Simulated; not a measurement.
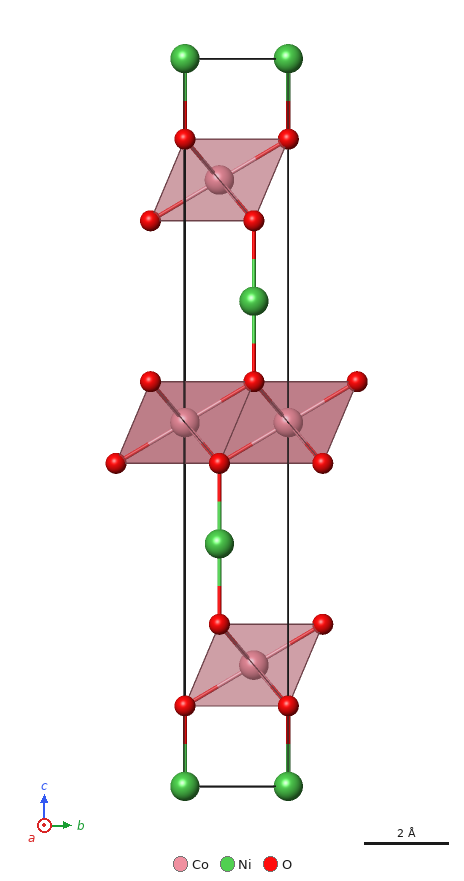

An orthographic polyhedral view of the structure, along the a axis. Lines trace the edges of the conventional unit cell. Some neighbours outside the box are added.

Lattice: a = 2.863 Å, b = 2.863 Å, c = 17.462 Å, α = 90.00°, β = 90.00°, γ = 120.00°.

The composition is CoNiO₂.

> What lattice type does the structure have?

Rhombohedral (trigonal R) lattice; the crystal system is trigonal.

> What lies around Ni?

Each Ni has two O in a linear arrangement at about 1.9 Å.

> What are the neighbours of Co?

Six O in a distorted octahedral arrangement at about 1.9 Å.

> What kind of network do the bonds form?

The bonds build a three-dimensional framework.

> How are the polyhedra built and linked?

The polyhedra are CoO6 octahedra; they share edges.

The model was built from a structure as deposited in the Crystallography Open Database, with elements exchanged, so it need not be a known form of the compound. The geometry comes from a coarse first relaxation with DFT PBE+U, scalar-relativistic, plane waves, PAW.

Time and hardware: a run of the PBE+U cell relaxation behind this (4 atoms in its input) needed 1.9 min on 2 threads of Arm Neoverse V2, with a peak memory of 0.82 GiB. The command was `dft run input.yaml --threads 2 --pin off --max-ram 5120MiB --backend cpu --events-out ev --progress --plain --runs-dir out`. The host was shared, and the program was a development build.
